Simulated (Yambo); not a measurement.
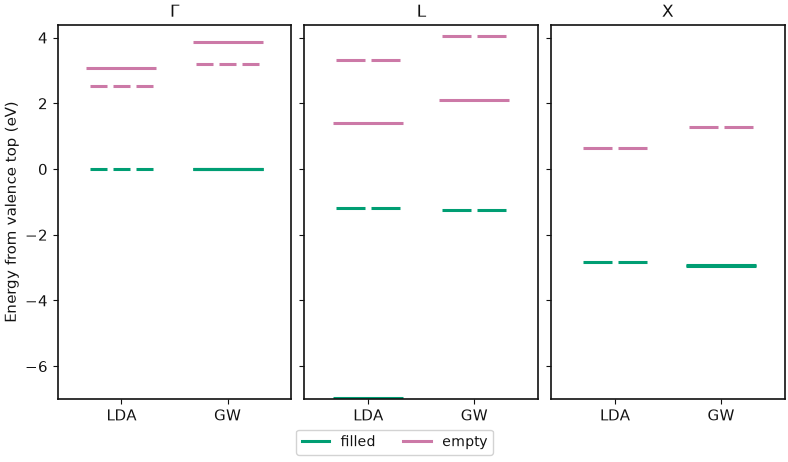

Levels at Γ, L and X in LDA and in GW, each set counted from its own valence top.

System: diamond-type Si, space group Fd-3m, 2 atoms in the primitive cell; cubic a = 5.444 Å. Starting point: LDA, PseudoDojo 0.4.1 SR LDA standard, no spin polarisation, no spin-orbit coupling, 4×4×4 k mesh, 435 eV cutoff, fixed occupations (Yambo). Many-body step: GW with frequency dependence of W plasmon pole, bands in the response 84, bands in the self-energy 84, cutoff of the response matrix 3 Ry and cutoff of exchange and Vxc 32 Ry.

**What does GW do to the gap?**

Over the k points that were corrected, the smallest gap goes from 0.63 eV in LDA (Γ to X) to 1.27 eV in GW (Γ to X), a change of +0.64 eV (+101 %).

**Is the correction a rigid shift of the empty levels?**

Counted from the valence top, the lowest empty level moves by +0.65 eV at Γ, +0.70 eV at L and +0.64 eV at X; over the 8 points that were corrected the shifts run from +0.62 to +0.70 eV: a spread of 0.08 eV on a mean of 0.66 eV, so one scissor shift describes this level well. The top filled level also moves against the valence top, by −0.10 eV at X.

**What are the quasiparticle weights at the band edges?**

The quasiparticle weight (renormalisation factor) lies between 0.74 and 0.80 for the top filled and first empty levels.

```
k point  LDA direct gap (eV)  GW direct gap (eV)
      Γ                 2.53                3.18
      L                 2.58                3.33
      X                 3.46                4.20
```

The k mesh is coarse (spacing up to 0.50 Å⁻¹), so the values aren't converged. This k mesh misses the band edges, so its gaps are larger than the crystal's. The screening block or the number of bands is too small for a converged GW gap. Between passes the levels were reset to the linearisation about the Kohn-Sham level, since this version mixes two points of expansion; the levels printed in its table differ. Bands, cutoffs and mesh are finite, so these values aren't at the basis limit.

The Yambo run behind this (2 atoms in its input) took 2 min (wall time) on one thread of Intel Xeon 6975P-C (Granite Rapids). The host was shared with other jobs, which can slow a run. The ground-state run before it isn't counted.
